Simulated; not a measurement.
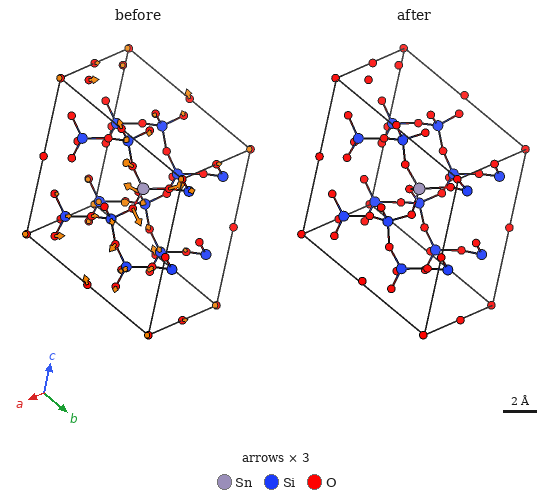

The structure of a defect cell of composition Si15SnO32 before (left) and after (right) a relaxation, at one scale. The orange arrows give the displacements, 3 times their true length.

Style: ball-and-stick. Shown: the cell of the calculation (origin shifted), slightly off an axis.

Method: DFT PBE, scalar-relativistic, plane waves, PAW. Settings: plane-wave cutoff 420 eV; k-point mesh 2 × 2 × 2; occupations gaussian; smearing width 0.02 eV; no spin polarisation; atoms relaxed in a fixed cell; force threshold 0.03 eV/Å; at most 40 steps.

> Summarise the run.

The largest moves, 0.44 Å, are those of O atoms. Largest moves by element: O 0.44 Å, Si 0.17 Å. Sn stays in place. The cell doesn't change. Some distances before and after: O–Sn 1.626 → 1.946 Å, O–Si 1.626 → 1.620 Å. Among the angles between lasting bonds that change: Sn–O–Si 146.8° → 127.3°, Si–O–Si 146.8° → 139.3°, Si–O–Si 146.8° → 139.8°. Over 5 geometry steps the energy falls by 8.665 eV per cell of the calculation. Largest force component: 14 eV/Å at the start, 0.0058 eV/Å at the end.

Timing: the PBE relaxation behind this (48 atoms in its input) took 74 s (wall time) on 8 threads of Intel Xeon at 2.5 GHz (Skylake/Cascade Lake), with a peak memory of 2.8 GiB. Launch command: `dft run input.yaml --threads 8 --pin off --max-ram 16384MiB --backend cpu --events-out ev --progress --plain --runs-dir out`. The host was shared, and the program was a development build.
